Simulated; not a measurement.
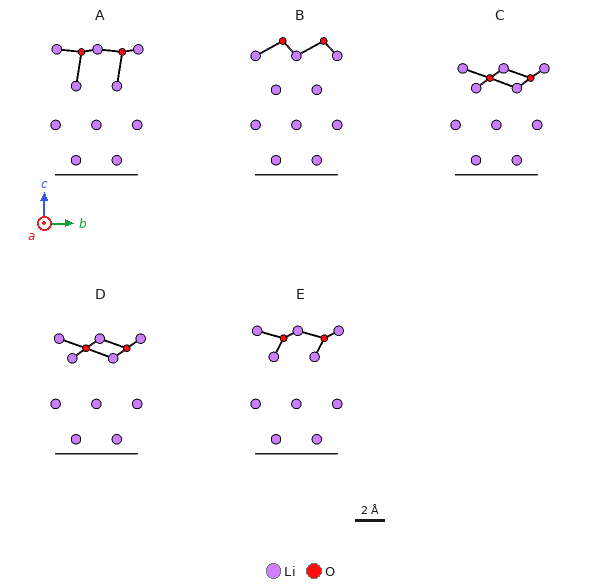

5 geometries from one constrained relaxation of a slab of composition Li4O (cut from the Im-3m phase), in shuffled order. A ball-and-stick model of the 2 × 2 repeat of the cell, outlined in the plane, without the vacuum, seen along the a axis.

Case: O put at a hollow Li-Li-Li site. The slab is the (1 1 0) face of Li with O on it. 2 atoms are held fixed.

The calculation used DFT r2SCAN, scalar-relativistic, plane waves, PAW. Set-up: plane-wave cutoff 500 eV; k-point mesh 10 × 10 × 1; occupations gaussian; smearing width 0.1 eV; no spin polarisation; dipole correction; atoms relaxed in a fixed cell; force threshold 0.03 eV/Å; at most 70 steps.

Put them in the order of the run, from the start to the converged end.

Answer. B, A, E, D, C. They are steps 0, 4, 8, 13, 17, at +5.104 eV per cell of the calculation, +2.438 eV per cell of the calculation, +0.693 eV per cell of the calculation, +34.1 meV per cell of the calculation relative to the last. The O atom moves most: 2.72 Å at 18° to the normal (−c side). Largest moves by element: O 2.72 Å, Li 1.23 Å. The cell stays as it was. Near-neighbour distances that change, for instance: Li–O 4.157 → 2.042 Å, Li–O 3.499 → 1.793 Å, Li–Li 3.409 → 2.114 Å, Li–Li 2.933 → 2.371 Å. New near contacts form: Li–O (3.50 → 1.79 Å), Li–O (4.16 → 2.04 Å). Among the angles between lasting bonds that change: O–Li–O 105.4° → 118.1°, Li–O–Li 105.4° → 118.1°, Li–O–Li 93.5° → 104.1°. Over 17 geometry steps the energy falls by 5.104 eV per cell of the calculation. Largest force component left free by the constraints: 2.4 eV/Å at the start, 0.026 eV/Å at the end.

Limits of the set-up: the periodic images lie only 3.0 Å apart, so the values are limited by the cell's size.

Time and hardware: the r2SCAN relaxation behind this (5 atoms in its input) needed 5.7 min (wall time) on one thread of Intel Xeon Platinum 8488C (Sapphire Rapids), with a peak memory of 0.93 GiB. Launch command: `dft run input.yaml --threads 1 --pin off --max-ram 2560MiB --backend cpu --events-out ev --progress --plain --runs-dir out`. The host was shared, and the program was a development build.
